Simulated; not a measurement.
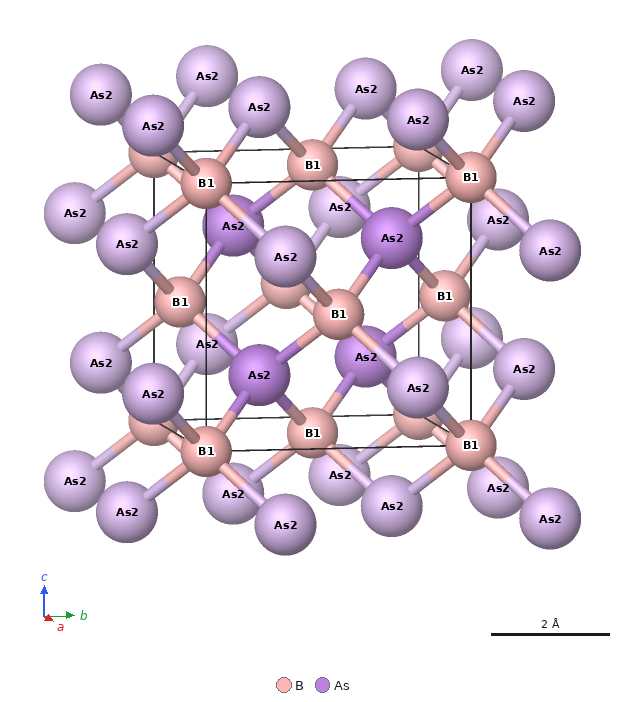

Fig. 1: The structure (ball-and-stick view of the cell 4 times as large as that of the calculation, set on its symmetry axes, seen slightly off an axis; neighbours outside the cell are drawn fainter; atoms are numbered from 1 in the order of the input). An atom can appear more than once, as a periodic image. Near neighbours in the periodic cell (some may lie outside the picture): B has 4 As at 2.00 Å; As has 4 B at 2.00 Å.

**BAs: one change and its effect**

System: BAs (F-43m, 2 atoms in the cell).
Method of run 1: DFT PBE, scalar-relativistic, plane waves, PAW, no spin polarisation.

The structure derives from an entry of the Crystallography Open Database. Text and figures count atoms from 1; the logs count them from 0 in places.

**Input file, run 1**
```yaml
crystal:
  lattice:
    - [0.0, 2.3041086813, 2.3041086813]
    - [2.3041086813, 0.0, 2.3041086813]
    - [2.3041086813, 2.3041086813, 0.0]
  atoms:
    - { symbol: B, position: [0.0, 0.0, 0.0] }
    - { symbol: As, position: [0.25, 0.25, 0.25] }
basis:
  ecutwfc: 420
kpoints:
  mp_grid: { grid: [10, 10, 10] }
hamiltonian:
  xc: pbe
scf:
  occupations: { method: gaussian, width: 0.02 }
output:
  forces: true
  stress: true
  eigenvalues: true
```

Launched with:
```bash
dft run input.yaml --threads 1 --pin off --max-ram 2560MiB --backend cpu --events-out ev --progress --plain --runs-dir out
```

Hardware: 1 thread of Arm Neoverse V1, 24 GiB of memory available, shared host.

**Output, shortened to warnings, some set-up lines, iterations and results (run 1)**
```
Basis set: ecut = 420 eV, 531 PW (Γ), exchange–correlation on 48×48×48 points (8 copies of the dense FFT grid, shifted against one another)
Symmetry: 24 space group operations
k-points: 47 of 1000 (time reversal used)
Initial density: superposition of atomic densities (neutral atoms: chi_scale 0, normalization atom), corrected by the library's trained network
[...]
SCF iter   1: F=—  HF=-5011.899884 eV  |F-HF|=—  |Δ(HF+E_count)|=         —  Δρ=1.21e-3  dr2=2.58e-4  ethr=1.77e-3  ⟨swp⟩=6.0  Hψ=3391  notcnv=0
SCF iter   2: F=—  HF=-5011.900068 eV  |F-HF|=—  |Δ(HF+E_count)|=   1.83e-4  Δρ=6.80e-4  dr2=6.87e-5  ethr=1.43e-6  ⟨swp⟩=2.0  Hψ=1542  notcnv=0
SCF iter   3: F=—  HF=-5011.900093 eV  |F-HF|=—  |Δ(HF+E_count)|=   2.56e-5  Δρ=3.55e-4  dr2=1.54e-5  ethr=3.82e-7  ⟨swp⟩=2.0  Hψ=1027  notcnv=0
SCF iter   4: F=—  HF=-5011.900121 eV  |F-HF|=—  |Δ(HF+E_count)|=   2.80e-5  Δρ=1.10e-4  dr2=2.10e-6  ethr=8.54e-8  ⟨swp⟩=2.8  Hψ=1120  notcnv=0
SCF iter   5: F=—  HF=-5011.900124 eV  |F-HF|=—  |Δ(HF+E_count)|=   2.50e-6  Δρ=4.39e-5  dr2=4.74e-7  ethr=1.17e-8  ⟨swp⟩=3.0  Hψ=1032  notcnv=0
SCF iter   6: F=-5011.900123 eV  HF=-5011.900124 eV  |F-HF|=8.12e-8  |Δ(HF+E_count)|=   1.71e-7  Δρ=1.61e-5  dr2=4.10e-8  ethr=5.56e-10  ⟨swp⟩=2.1  Hψ=2275  notcnv=0
SCF 1 converged in 6 iterations: F = -5011.900123 eV  dr2 = 4.10e-8
SCF converged after 6 iterations
Free energy (F): -5011.900123 eV
Harris-Foulkes:  -5011.900124 eV  (|F-HF|=8.12e-8)
Internal energy: -5011.900123 eV  (E = F + TS)
E sigma→0 (E₀):  -5011.900123 eV
Fermi energy:    13.468474 eV
--- Per-component energies (eV) ---
  E_band       = -183.150733
  E_kinetic    = 157.116052
  E_local      = -1598.045517  (includes V_loc(G=0)·N_el)
  E_nonlocal   = -657.548168
  E_hartree    = 904.167682
  E_xc         = -113.259334
  E_vxc        = -120.066514  (∫ρ·V_xc dr)
  E_paw        = -1915.346838  (= ΣΔE_a)
  E_vpaw       = 227.067295  (= ΣTr[D̂ρ^β])
  E_aug_tail   = 0.000006  (compensation charges beyond the density's cutoff)
  E_ewald      = -1788.984007
  E_smearing   = -0.000000  (= −TS)
  E_closure    = 0.000000  (closes the sum)
  Σ components = -5011.900123   (vs F -5011.900123, Δ=0.00e0)
--- Forces (eV/Å), atoms counted from 1 ---
  atom   1  B      0.00000000    -0.00000000     0.00000000
  atom   2  As     0.00000000    -0.00000000    -0.00000000
  max |Σ_I F_I| component: 5.75e-16 eV/Å
--- Stress (GPa, compression-positive) ---
       21.870065      -0.000000       0.000000
        0.000000      21.870065       0.000000
       -0.000000       0.000000      21.870065
  P = ⅓ Tr σ = 21.8701 GPa (218.701 kbar)
```

The input of run 2 differs as follows (lines with − go, lines with + come):
```diff
+  convergence: { dr2_threshold: 1.0e-20 }
+  max_iter: 75
```

How does run 2 compare with run 1?

Both reach the same energy, so the change doesn't alter the result. The SCF takes 13 iterations against 6.

**Output, shortened to warnings, some set-up lines, iterations and results (run 2)**
```
Basis set: ecut = 420 eV, 531 PW (Γ), exchange–correlation on 48×48×48 points (8 copies of the dense FFT grid, shifted against one another)
Symmetry: 24 space group operations
k-points: 47 of 1000 (time reversal used)
Initial density: superposition of atomic densities (neutral atoms: chi_scale 0, normalization atom), corrected by the library's trained network
[...]
SCF iter   1: F=—  HF=-5011.899884 eV  |F-HF|=—  |Δ(HF+E_count)|=         —  Δρ=1.21e-3  dr2=2.58e-4  ethr=1.77e-3  ⟨swp⟩=6.0  Hψ=3391  notcnv=0
SCF iter   2: F=—  HF=-5011.900068 eV  |F-HF|=—  |Δ(HF+E_count)|=   1.83e-4  Δρ=6.80e-4  dr2=6.87e-5  ethr=1.43e-6  ⟨swp⟩=2.0  Hψ=1542  notcnv=0
SCF iter   3: F=—  HF=-5011.900093 eV  |F-HF|=—  |Δ(HF+E_count)|=   2.54e-5  Δρ=3.55e-4  dr2=1.54e-5  ethr=3.82e-7  ⟨swp⟩=2.0  Hψ=1027  notcnv=0
SCF iter   4: F=—  HF=-5011.900121 eV  |F-HF|=—  |Δ(HF+E_count)|=   2.82e-5  Δρ=1.10e-4  dr2=2.10e-6  ethr=8.54e-8  ⟨swp⟩=2.8  Hψ=1120  notcnv=0
SCF iter   5: F=—  HF=-5011.900124 eV  |F-HF|=—  |Δ(HF+E_count)|=   2.48e-6  Δρ=4.38e-5  dr2=4.74e-7  ethr=1.17e-8  ⟨swp⟩=3.0  Hψ=1032  notcnv=0
SCF iter   6: F=—  HF=-5011.900124 eV  |F-HF|=—  |Δ(HF+E_count)|=   1.71e-7  Δρ=1.61e-5  dr2=4.11e-8  ethr=2.63e-9  ⟨swp⟩=2.0  Hψ=1028  notcnv=0
SCF iter   7: F=—  HF=-5011.900123 eV  |F-HF|=—  |Δ(HF+E_count)|=   3.15e-8  Δρ=2.68e-6  dr2=1.26e-9  ethr=2.28e-10  ⟨swp⟩=2.0  Hψ=1039  notcnv=0
SCF iter   8: F=—  HF=-5011.900123 eV  |F-HF|=—  |Δ(HF+E_count)|=   1.45e-9  Δρ=5.07e-7  dr2=4.69e-11  ethr=6.98e-12  ⟨swp⟩=2.0  Hψ=1028  notcnv=0
SCF iter   9: F=—  HF=-5011.900123 eV  |F-HF|=—  |Δ(HF+E_count)|=  5.46e-11  Δρ=4.45e-8  dr2=3.28e-13  ethr=2.61e-13 (applied; sched 1.00e-12)  ⟨swp⟩=2.0  Hψ=1034  notcnv=0
SCF iter  10: F=—  HF=-5011.900123 eV  |F-HF|=—  |Δ(HF+E_count)|=  1.82e-12  Δρ=1.65e-9  dr2=2.31e-16  ethr=1.82e-15 (applied; sched 1.00e-12)  ⟨swp⟩=2.0  Hψ=1039  notcnv=0
SCF iter  11: F=—  HF=-5011.900123 eV  |F-HF|=—  |Δ(HF+E_count)|=    0.00e0  Δρ=5.26e-11  dr2=2.63e-19  ethr=1.28e-18 (applied; sched 1.00e-12)  ⟨swp⟩=2.0  Hψ=1033  notcnv=0
SCF iter  12: F=—  HF=-5011.900123 eV  |F-HF|=—  |Δ(HF+E_count)|=  1.82e-12  Δρ=4.10e-12  dr2=2.74e-21  ethr=1.00e-12  ⟨swp⟩=1.0  Hψ=799  notcnv=0
SCF iter  13: F=-5011.900123 eV  HF=-5011.900123 eV  |F-HF|=0.00e0  |Δ(HF+E_count)|=    0.00e0  Δρ=2.69e-12  dr2=2.46e-21  ethr=1.00e-12  ⟨swp⟩=1.0  Hψ=802  notcnv=0
SCF 1 converged in 13 iterations: F = -5011.900123 eV  dr2 = 2.46e-21
SCF converged after 13 iterations
Free energy (F): -5011.900123 eV
Harris-Foulkes:  -5011.900123 eV  (|F-HF|=0.00e0)
Internal energy: -5011.900123 eV  (E = F + TS)
E sigma→0 (E₀):  -5011.900123 eV
Fermi energy:    13.468499 eV
--- Per-component energies (eV) ---
  E_band       = -183.141727
  E_kinetic    = 157.116356
  E_local      = -1598.041832  (includes V_loc(G=0)·N_el)
  E_nonlocal   = -657.543187
  E_hartree    = 904.163691
  E_xc         = -113.259237
  E_vxc        = -120.066434  (∫ρ·V_xc dr)
  E_paw        = -1915.351914  (= ΣΔE_a)
  E_vpaw       = 227.065983  (= ΣTr[D̂ρ^β])
  E_aug_tail   = 0.000006  (compensation charges beyond the density's cutoff)
  E_ewald      = -1788.984007
  E_smearing   = -0.000000  (= −TS)
  E_closure    = 0.000000  (closes the sum)
  Σ components = -5011.900123   (vs F -5011.900123, Δ=0.00e0)
--- Forces (eV/Å), atoms counted from 1 ---
  atom   1  B      0.00000000    -0.00000000    -0.00000000
  atom   2  As     0.00000000    -0.00000000     0.00000000
  max |Σ_I F_I| component: 6.48e-16 eV/Å
--- Stress (GPa, compression-positive) ---
       21.869619      -0.000000       0.000000
       -0.000000      21.869619       0.000000
       -0.000000       0.000000      21.869619
  P = ⅓ Tr σ = 21.8696 GPa (218.696 kbar)
```

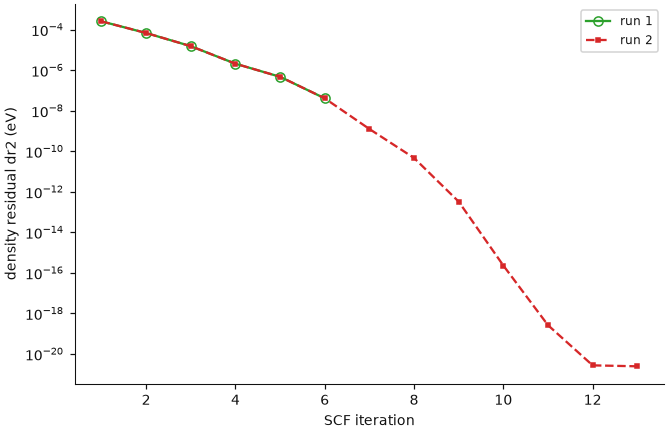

Fig. 2: Convergence of the two runs: density residual dr2 against the SCF iteration. Run 1 takes 6 iterations in all, and run 2 takes 13.

**The two runs side by side**

| quantity | run 1 | run 2 |
| --- | --- | --- |
| outcome | converged | converged |
| free energy per atom (eV) | −2505.9501 | −2505.9501 |
| gap on the mesh (eV) | 1.07 | 1.07 |
| pressure (GPa) | 21.87 | 21.87 |
| largest force (eV/Å) | 0.000 | 0.000 |
| SCF iterations | 6 | 13 |
| irreducible k-points | 47 | 47 |
| plane waves at Γ | 531 | 531 |
| wall time (shared host) | 1.9 s | 2.5 s |

For run 1: The cell is under a pressure of 22 GPa at this level, so it is not at its volume of zero pressure. For run 2: This input holds a deliberate fault: an extremely tight threshold (`scf.convergence.dr2_threshold`). The threshold was met all the same, at the cost of more iterations.
